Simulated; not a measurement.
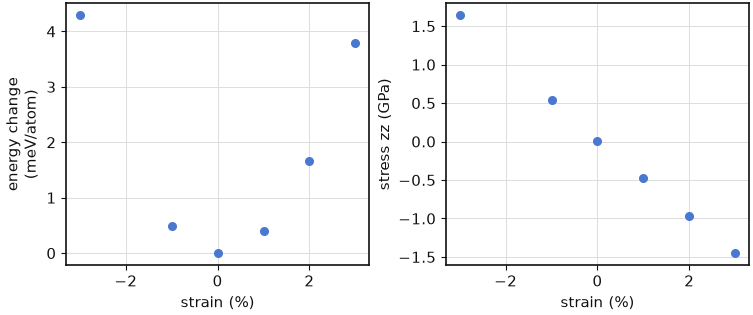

Plotted: energy change and stress zz against strain for CaCl₂, space group Pnnm (No. 58).

Structure:
```xyz
6
Lattice="6.2510 0.0000 0.0000 0.0000 6.4899 0.0000 0.0000 0.0000 4.1528" Properties=species:S:1:pos:R:3 pbc="T T T"
Ca    0.0000    0.0000    0.0000
Ca    3.1255    3.2450    2.0764
Cl    1.7013    2.1580    0.0000
Cl    4.5498    4.3320    0.0000
Cl    4.8268    1.0870    2.0764
Cl    1.4243    5.4029    2.0764
```

Calculation: energy, stress and cell of a relaxed crystal along a series of strains, atoms and what the cell freedom names relaxed within the symmetry; stress is positive in compression; plane waves with PAW datasets, Γ-centred k mesh; energies extrapolated to zero smearing. Level: r2SCAN, no spin polarisation.

- wave cutoff: 500 eV
- k mesh: 4×4×6
- occupations: Gaussian
- smearing width: 0.02 eV
- strain kind: stretch along c with a and b held
- cell freedom: cell held, only c stretched

The point at strain −2 % is left out of the plot. What does the calculation give there?

```
strain (%)  energy change (meV/atom)  stress zz (GPa)
        -2                      1.91             1.09
```

Wall-clock times with 6 atoms in the input: r2SCAN single point, 23 s on one thread of Arm Neoverse V2; r2SCAN relaxation (6 runs), 98 s to 2 min each on one thread of Arm Neoverse V1. The times give a sense of scale, and aren't a controlled comparison. The hosts were shared with other jobs. The program was a development build.
